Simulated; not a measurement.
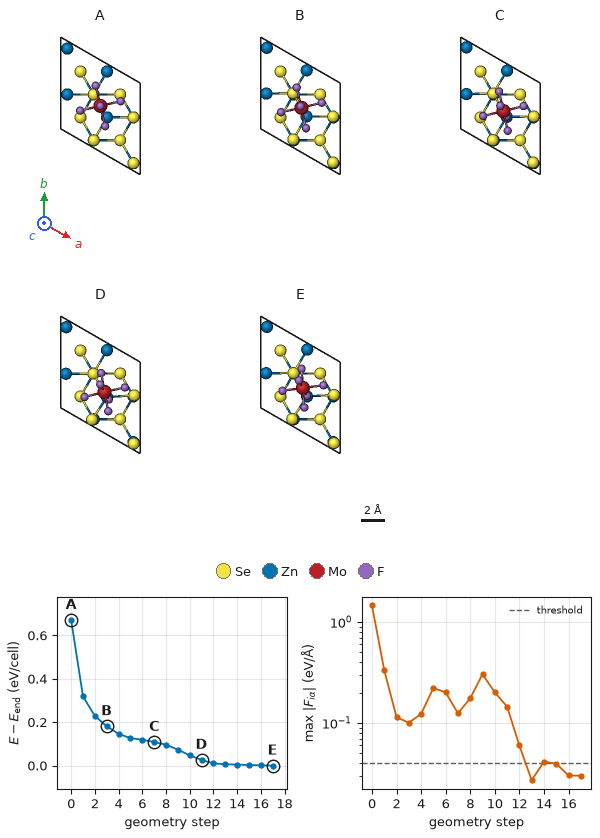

Frames of a constrained relaxation of a slab of composition Zn₈MoSe₈F₆ (cut from the F-43m phase), marked on the history of the run. Style: ball-and-stick. Shown: the cell of the calculation, outlined in the plane, without the vacuum (origin shifted), along the c axis.

Case: 1 MoF6 a cell, upright, over a bridge Se-Zn site. The slab is the (1 1 1) face of ZnSe with MoF6 on it. 8 atoms are held fixed.

Theory: DFT PBE, scalar-relativistic, plane waves, PAW. (plane-wave cutoff 420 eV; k-point mesh 2 × 2 × 1; occupations gaussian; smearing width 0.05 eV; no spin polarisation; dipole correction; atoms relaxed in a fixed cell; force threshold 0.04 eV/Å; at most 100 steps)

Question: What happens along the run?

Answer: The atom that moves furthest is an F atom (1.16 Å at 75° to the normal (+c side)). By element the largest moves are F 1.16 Å, Zn 0.87 Å, Mo 0.42 Å, Se 0.22 Å. The cell stays as it was. Among the contacts that change: F–Se 2.413 → 3.512 Å, F–Zn 3.019 → 2.211 Å, Se–Zn 2.761 → 2.541 Å, F–Mo 1.840 → 1.946 Å. Among the angles between lasting bonds that change: Zn–Se–Zn 73.9° → 98.8°, Zn–Se–Zn 73.9° → 94.5°, Zn–Se–Zn 73.9° → 91.7°. Over 17 geometry steps the energy falls by 0.671 eV per cell of the calculation. The largest force component left free by the constraints goes from 1.5 to 0.03 eV/Å. The run may lie on a higher electronic state than the lowest, so the end point isn't shown to be the ground-state structure. From step 0 to 3: F atoms move most (0.56 Å), energy −0.489 eV per cell of the calculation. From step 3 to 7: an F atom moves most (0.66 Å), energy −72.5 meV per cell of the calculation. From step 7 to 11: an F atom moves most (0.55 Å), energy −82.6 meV per cell of the calculation. From step 11 to 17: an F atom moves most (0.58 Å), energy −26.5 meV per cell of the calculation.

```
step  E − E(0), meV/atom  largest force component, eV/Å
   0                0.00                         1.4553
   1              -15.29                         0.3324
   2              -19.22                         0.1141
   3              -21.28                         0.1005
   4              -22.80                         0.1230
   5              -23.65                         0.2219
   6              -23.99                         0.2009
   7              -24.43                         0.1247
   8              -24.99                         0.1758
   9              -25.95                         0.3036
  10              -27.11                         0.2008
  11              -28.02                         0.1453
  12              -28.71                         0.0599
  13              -28.88                         0.0271
  14              -28.97                         0.0414
  15              -29.04                         0.0396
  16              -29.10                         0.0302
  17              -29.18                         0.0301
```

Limits of the set-up: the periodic images lie only 8.1 Å apart, so the values are limited by the cell's size.

Run time: the PBE relaxation behind this (23 atoms in its input) needed 8 min on 4 threads of Intel Xeon Platinum 8488C (Sapphire Rapids), with a peak memory of 4.5 GiB. Launch command: `dft run input.yaml --threads 4 --pin off --max-ram 10240MiB --backend cpu --events-out ev --progress --plain --runs-dir out`. The host was shared, so the time is rough. The program was a development build.
